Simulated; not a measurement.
# Single-point calculation, with input and output: GaAs (part 1 of 2)

- system: GaAs (slab, 22 atoms in the cell)
- method: DFT PBEsol, scalar-relativistic, plane waves, PAW, no spin polarisation

The structure derives from a Materials Project entry. It belongs to a series of runs on one base structure; here: (1 1 1) slab cut from the bulk. Figures and captions count atoms from 1; the log counts them from 0 in places.

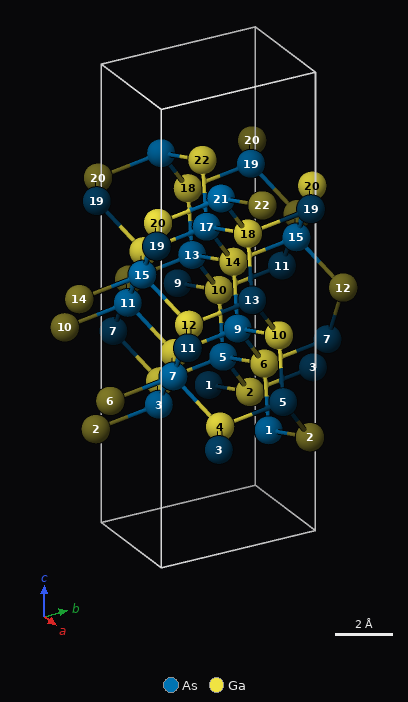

*The structure as given in the input (ball-and-stick view of the cell of the calculation, with the vacuum cut short, seen slightly off an axis; neighbours outside the cell are drawn fainter; atoms are numbered from 1 in the order of the input). An atom can appear more than once, as a periodic image.*

## Input file
```yaml
crystal:
  lattice:
    - [6.9092858927, 0.0, 0.0]
    - [-3.4546429464, 6.8721453253, 0.0]
    - [0.0, 0.0, 24.7838919076]
  atoms:
    - { symbol: As, position: [0.7335250998, 0.800383533, 0.3026159099] }
    - { symbol: Ga, position: [0.1245452821, 0.9157572308, 0.3123185112] }
    - { symbol: As, position: [0.2957993035, 0.2582652736, 0.3411224678] }
    - { symbol: Ga, position: [0.020152819, 0.3736389714, 0.3508250691] }
    - { symbol: As, position: [0.1914068404, 0.7161470142, 0.3796290257] }
    - { symbol: Ga, position: [0.5824270227, 0.831520712, 0.389331627] }
    - { symbol: As, position: [0.7536810441, 0.1740287548, 0.4181355836] }
    - { symbol: Ga, position: [0.4780345596, 0.2894024526, 0.4278381849] }
    - { symbol: As, position: [0.649288581, 0.6319104954, 0.4566421415] }
    - { symbol: Ga, position: [0.0403087633, 0.7472841932, 0.4663447428] }
    - { symbol: As, position: [0.2115627847, 0.089792236, 0.4951486993] }
    - { symbol: Ga, position: [0.9359163002, 0.2051659338, 0.5048513007] }
    - { symbol: As, position: [0.1071703216, 0.5476739766, 0.5336552572] }
    - { symbol: Ga, position: [0.4981905039, 0.6630476744, 0.5433578585] }
    - { symbol: As, position: [0.6694445253, 0.0055557172, 0.5721618151] }
    - { symbol: Ga, position: [0.3937980408, 0.120929415, 0.5818644164] }
    - { symbol: As, position: [0.5650520622, 0.4634374578, 0.610668373] }
    - { symbol: Ga, position: [0.9560722445, 0.5788111556, 0.6203709743] }
    - { symbol: As, position: [0.1273262659, 0.9213191984, 0.6491749309] }
    - { symbol: Ga, position: [0.8516797814, 0.0366928962, 0.6588775322] }
    - { symbol: As, position: [0.0229338028, 0.379200939, 0.6876814888] }
    - { symbol: Ga, position: [0.4139539851, 0.4945746368, 0.6973840901] }
basis:
  ecutwfc: 420
kpoints:
  mp_grid: { grid: [6, 5, 1] }
hamiltonian:
  xc: pbesol
scf:
  occupations: { method: gaussian, width: 0.05 }
output:
  forces: true
  stress: true
  eigenvalues: true
efield:
  axis: 3
  dipole_correction: true
  ramp_width: 0.04
```

Run on 2 threads of Intel Xeon @ 2.70GHz, 189 GiB of memory available, shared host.

Command:
```bash
dft run input.yaml --threads 2 --pin off --max-ram 5120MiB --backend cpu --events-out ev --progress --plain --runs-dir out
```

## The program's output
```
Engine: dft, x86_64-unknown-linux-gnu
Pseudopotentials: kind: paw
Pseudopotential: As, paw, valence charge 15, recommended cutoff 420 eV (normal), As.paw
Pseudopotential: Ga, paw, valence charge 13, recommended cutoff 420 eV (normal), Ga.paw
Functional definition: PBEsol
  exchange = pbesol_x
  correlation = pbesol_c
Crystal: 22 atoms, lattice volume = 1176.779 Å³
Basis set: ecut = 420 eV, 22959 PW (Γ), exchange–correlation on 96×108×360 points (8 copies of the dense FFT grid, shifted against one another)
Bands: 185, of which v1, the nominal top of the filled ones, is band 154 counted from 1 (153 counted from 0)
Symmetry: 1 space group operations
Space group: P1 (ITA 1), of the structure as read, at distance tolerance 1.1e-4 Å
k-points: 16 of 30 (time reversal used)
Non-local potential: As, projectors of the file, l = 0: 2, l = 1: 2, l = 2: 3, l = 3: 1
Non-local potential: Ga, projectors of the file, l = 0: 2, l = 1: 2, l = 2: 3, l = 3: 1
PAW form: soft (Blöchl's): semilocal exchange-correlation on the pseudo side does not see the compensation charge
PAW frozen core: As, regenerated for the run's functional, and the local potential with it (the file was generated under x = pbe(κ = 0.804, μ = 0.2195149727645171), c = pbe(β = 0.06672455060314922))
PAW frozen core: Ga, regenerated for the run's functional, and the local potential with it (the file was generated under x = pbe(κ = 0.804, μ = 0.2195149727645171), c = pbe(β = 0.06672455060314922))
PAW one-centre angular grid: As, 590 points (default); XC on 64 Gauss nodes
PAW one-centre angular grid: Ga, 590 points (default); XC on 64 Gauss nodes
Initial density: superposition of atomic densities (neutral atoms: chi_scale 0, normalization atom), corrected by the library's trained network
Initial wavefunctions: pseudopotential atomic-orbital guess
Functional: x = pbesol(κ = 0.804, μ = 0.12345679012345678), c = pbesol(β = 0.046)
SCF iter   1: F=—  HF=-94117.096503 eV  |F-HF|=—  |Δ(HF+E_count)|=         —  Δρ=2.35e-3  dr2=8.62e-1  ethr=1.77e-3  p=0.012 e·Å  D=1.85e-3 V/Å  ΔV_dip=-0.05 eV  dr2_dipole=5.00e-1  V_vac-E_F(+/−)=4.83/4.87 eV  ⟨swp⟩=5.8  Hψ=10388  notcnv=0  defer=223
efield: sawtooth ramp at fractional position 0.9800 (placed from the atoms, in the widest stretch of the axis that holds none; the zero of the levels goes with the place), width 0.0400; the density the first Hamiltonian is built on has a dipole p = 0.012 e·Å; the dipole correction subtracts the counter field D = 1.85e-3 V/Å, which shifts the + side's vacuum level by -0.05 eV against the − side's; the planar-averaged density in the ramp window peaks in size at 1.0e-5 e/Å³
preconditioner: auto → LDOS  [metal: Δε(μ)=0.008 eV  Ē_g=13.860 eV  σ=0.050 eV  W_gap=0.09  n_scr=214 (ndim 8)  ℏωp=15.2 eV  f_vac=0.535  D(μ)=10.15/eV (n_scr^D=42)  β→1.0]
SCF iter   2: F=—  HF=-94117.048359 eV  |F-HF|=—  |Δ(HF+E_count)|=   4.81e-2  Δρ=1.06e-3  dr2=3.68e-2  ethr=2.80e-4  p=-0.049 e·Å  D=-7.59e-3 V/Å  ΔV_dip=0.19 eV  dr2_dipole=6.41e-3  V_vac-E_F(+/−)=4.91/4.72 eV  ⟨swp⟩=2.0  Hψ=3496  notcnv=0  defer=401
SCF iter   3: F=—  HF=-94117.042232 eV  |F-HF|=—  |Δ(HF+E_count)|=   6.13e-3  Δρ=5.16e-4  dr2=8.10e-3  ethr=1.19e-5  p=-0.047 e·Å  D=-7.29e-3 V/Å  ΔV_dip=0.18 eV  dr2_dipole=2.52e-4  V_vac-E_F(+/−)=4.90/4.72 eV  ⟨swp⟩=2.0  Hψ=5118  notcnv=0  defer=401
SCF iter   4: F=—  HF=-94117.039778 eV  |F-HF|=—  |Δ(HF+E_count)|=   2.45e-3  Δρ=1.94e-4  dr2=1.19e-3  ethr=2.63e-6  p=-0.049 e·Å  D=-7.56e-3 V/Å  ΔV_dip=0.19 eV  dr2_dipole=3.82e-6  V_vac-E_F(+/−)=4.90/4.71 eV  ⟨swp⟩=2.0  Hψ=5027  notcnv=0  defer=401
SCF iter   5: F=—  HF=-94117.039746 eV  |F-HF|=—  |Δ(HF+E_count)|=   3.18e-5  Δρ=1.39e-4  dr2=7.91e-4  ethr=3.88e-7  p=-0.050 e·Å  D=-7.73e-3 V/Å  ΔV_dip=0.19 eV  dr2_dipole=9.93e-5  V_vac-E_F(+/−)=4.90/4.71 eV  ⟨swp⟩=2.0  Hψ=4147  notcnv=0  defer=401
SCF iter   6: F=—  HF=-94117.039666 eV  |F-HF|=—  |Δ(HF+E_count)|=   7.97e-5  Δρ=9.21e-5  dr2=4.05e-4  ethr=2.57e-7  p=-0.050 e·Å  D=-7.76e-3 V/Å  ΔV_dip=0.19 eV  dr2_dipole=8.72e-5  V_vac-E_F(+/−)=4.90/4.71 eV  ⟨swp⟩=2.1  Hψ=3990  notcnv=0  defer=401
SCF iter   7: F=—  HF=-94117.039632 eV  |F-HF|=—  |Δ(HF+E_count)|=   3.48e-5  Δρ=4.95e-5  dr2=1.24e-4  ethr=1.32e-7  p=-0.050 e·Å  D=-7.73e-3 V/Å  ΔV_dip=0.19 eV  dr2_dipole=1.58e-5  V_vac-E_F(+/−)=4.90/4.70 eV  ⟨swp⟩=2.0  Hψ=2832  notcnv=0  defer=401
SCF iter   8: F=—  HF=-94117.039615 eV  |F-HF|=—  |Δ(HF+E_count)|=   1.61e-5  Δρ=2.25e-5  dr2=2.09e-5  ethr=4.03e-8  p=-0.050 e·Å  D=-7.69e-3 V/Å  ΔV_dip=0.19 eV  dr2_dipole=5.14e-7  V_vac-E_F(+/−)=4.89/4.70 eV  ⟨swp⟩=2.0  Hψ=4149  notcnv=0  defer=401
SCF iter   9: F=—  HF=-94117.039749 eV  |F-HF|=—  |Δ(HF+E_count)|=   1.34e-4  Δρ=1.19e-5  dr2=4.93e-6  ethr=6.79e-9  p=-0.050 e·Å  D=-7.66e-3 V/Å  ΔV_dip=0.19 eV  dr2_dipole=9.70e-9  V_vac-E_F(+/−)=4.89/4.70 eV  ⟨swp⟩=2.0  Hψ=4310  notcnv=0  defer=401
SCF iter  10: F=—  HF=-94117.039749 eV  |F-HF|=—  |Δ(HF+E_count)|=   3.32e-8  Δρ=5.62e-6  dr2=1.03e-6  ethr=1.60e-9  p=-0.050 e·Å  D=-7.65e-3 V/Å  ΔV_dip=0.19 eV  dr2_dipole=2.46e-8  V_vac-E_F(+/−)=4.89/4.71 eV  ⟨swp⟩=2.0  Hψ=4147  notcnv=0  defer=401
SCF iter  11: F=—  HF=-94117.039749 eV  |F-HF|=—  |Δ(HF+E_count)|=   4.92e-8  Δρ=2.43e-6  dr2=1.64e-7  ethr=3.33e-10  p=-0.050 e·Å  D=-7.64e-3 V/Å  ΔV_dip=0.19 eV  dr2_dipole=1.65e-9  V_vac-E_F(+/−)=4.89/4.71 eV  ⟨swp⟩=2.0  Hψ=4148  notcnv=0  defer=401
SCF iter  12: F=-94117.039749 eV  HF=-94117.039749 eV  |F-HF|=3.36e-9  |Δ(HF+E_count)|=   5.58e-8  Δρ=1.12e-6  dr2=3.68e-8  ethr=3.25e-11  p=-0.050 e·Å  D=-7.64e-3 V/Å  ΔV_dip=0.19 eV  dr2_dipole=4.00e-11  V_vac-E_F(+/−)=4.89/4.71 eV  ⟨swp⟩=14.1  Hψ=14299  notcnv=0
SCF 1 converged in 12 iterations: F = -94117.039749 eV  dr2 = 3.68e-8
  greatest PAW one-centre occupation: 0.999 electrons in one spin orbital (limit 2), on the As atom at site 0 (counted from 0), in its partial waves of l = 2
```

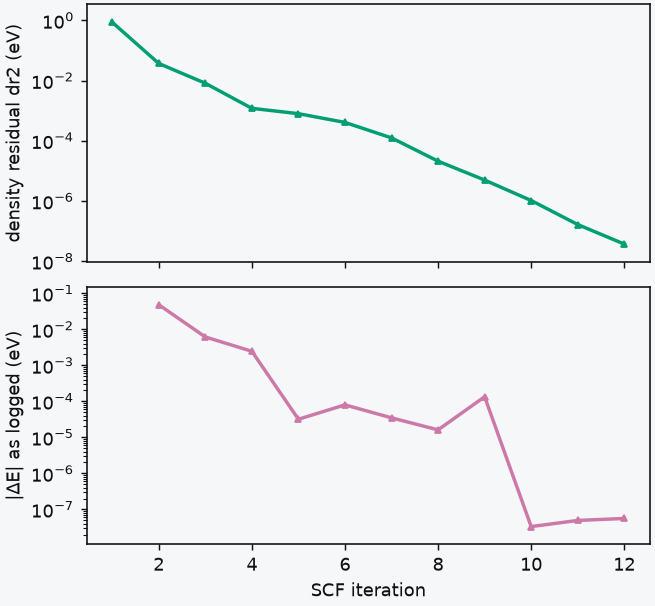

*Convergence of the self-consistent field: density residual dr2 and size of the energy change against the SCF iteration.*

The residual falls at every step.

```
SCF converged after 12 iterations
Free energy (F): -94117.039749 eV
Harris-Foulkes:  -94117.039749 eV  (|F-HF|=3.36e-9)
Internal energy: -94117.025377 eV  (E = F + TS)
E sigma→0 (E₀):  -94117.032563 eV
Entropy (-TS):   -0.014372 eV (-0.653 meV/atom)
Fermi energy:    0.653431 eV
Dipole field:    D = -0.007638 V/Å  (p = -0.049669 e·Å, saw-weighted, corrected)
Work function:   Φ+ = 4.8945 eV   Φ− = 4.7052 eV
Levels:          The Fermi level and band energies are counted from a zero that moves with the ramp; work functions are not
--- Per-component energies (eV) ---
  E_band       = -5748.788707
  E_kinetic    = 2397.994769
  E_local      = -292057.249891  (includes V_loc(G=0)·N_el)
  E_nonlocal   = -2674.508250
  E_hartree    = 145023.713334
  E_xc         = -1611.012962
  E_vxc        = -1498.944024  (∫ρ·V_xc dr)
  E_paw        = -41156.462495  (= ΣΔE_a)
  E_vpaw       = -1963.467277  (= ΣTr[D̂ρ^β])
  E_aug_tail   = -0.001264  (compensation charges beyond the density's cutoff)
  E_efield     = 0.000190  (sawtooth field / dipole correction)
  E_vefield    = -0.019823  (∫n·V_field dr)
  E_ewald      = 95940.377720
  E_core_change = 20.123472  (= ΣΔE_core)
  E_smearing   = -0.014372  (= −TS)
  E_closure    = 0.000000  (closes the sum)
  Σ components = -94117.039749   (vs F -94117.039749, Δ=0.00e0)
--- Forces (eV/Å), atoms counted from 1 ---
  atom   1  As     0.03380358    -0.03042836    -0.44525731
  atom   2  Ga    -1.18464536     0.16803830     1.18736169
  atom   3  As     0.28436386     0.30905229    -0.92942268
  atom   4  Ga     0.55540031    -0.31265059     0.60094246
  atom   5  As     0.30170879    -0.02057621    -0.57411419
  atom   6  Ga     0.69976085    -0.02288767    -0.23569329
  atom   7  As    -0.41286443    -0.08001900    -0.26222636
  atom   8  Ga    -0.23786662    -0.05753715     0.09027507
  atom   9  As    -0.02680279    -0.03078121     0.14493889
  atom  10  Ga    -0.20404763     0.07705863     0.26898171
  atom  11  As    -0.01769641     0.05007550    -0.12242908
  atom  12  Ga     0.29884270     0.22864586     0.15370278
  atom  13  As     0.08680536    -0.11943023    -0.24153222
  atom  14  Ga    -0.00554351     0.00279526    -0.04094631
  atom  15  As    -0.35689118    -0.19082848     0.07286920
  atom  16  Ga    -0.41082191    -0.12449889     0.11077764
  atom  17  As     0.31718916    -0.14547322    -0.19104257
  atom  18  Ga     0.01459949     0.39219531     0.09748878
  atom  19  As     0.05899971    -0.37052405     0.56226796
  atom  20  Ga     0.96230132     0.78314602    -0.53114698
  atom  21  As    -0.51136403    -0.49147117     0.41044918
  atom  22  Ga    -0.24523339    -0.01390022    -0.12624489
  max |Σ_I F_I| component: 2.14e-6 eV/Å
--- Stress (GPa, compression-positive) ---
       -0.477882      -0.165640       0.107536
       -0.165640      -0.815785      -0.118984
        0.107536      -0.118984       0.222156
  P = ⅓ Tr σ = -0.3572 GPa (-3.572 kbar)
--- Band table (eV; the first three rows and the last of 16) ---
```

The PBEsol single point behind this (22 atoms in its input) needed 4.3 min on 2 threads of Intel Xeon at 2.7 GHz. The machine was shared with other jobs. The program was a development build.
